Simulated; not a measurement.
```
Mo Se
1.0
     3.32742    0.00000    0.00000
    -1.66371    2.88163    0.00000
     0.00000    0.00000   14.39831
Mo Se
2 4
Direct
  0.33333 0.66667 0.25000
  0.66667 0.33333 0.75000
  0.33333 0.66667 0.63524
  0.66667 0.33333 0.13524
  0.33333 0.66667 0.86476
  0.66667 0.33333 0.36476
```

Space group P6₃/mmc; changed on purpose from its base cell (volume × 1.06, shape and atoms relaxed); computed without spin polarisation.

These are results of an electronic-structure code, DFT r2SCAN, scalar-relativistic, plane waves, PAW, not measurements.

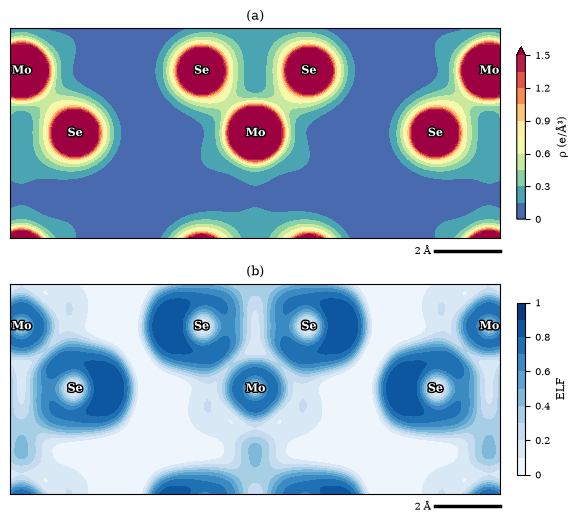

MoSe2. (a) valence charge density (pseudo); (b) electron localisation function on the (110) plane of the conventional cell.

In a PAW calculation such maps are meaningful between the atoms, not at the nuclei.

What does the map show?

The plane passes through Mo and Se nuclei.
Mo–Se (2.53 Å): ρ is about 0.54 e/Å³ halfway; the ELF is about 0.50 at the midpoint.
Between the atoms the lowest density in this plane is 0.007 e/Å³.
The features right at Mo lie inside the PAW spheres, where the map follows smoothed inner orbitals and isn't to be read closely.

Does the calculation give a band gap?

It is gapped, with a Kohn–Sham gap of 1.3 eV at the computed k-points, an upper bound to the gap of this method.

The r2SCAN fixed-volume relaxation behind this (6 atoms in its input) needed 85 s of wall time on 2 threads of Arm Neoverse V2, with a peak memory of 0.92 GiB. Launch command: `dft run input.yaml --threads 2 --pin off --max-ram 5120MiB --backend cpu --events-out ev --progress --plain --runs-dir out`. The host was shared, and the program was a development build.
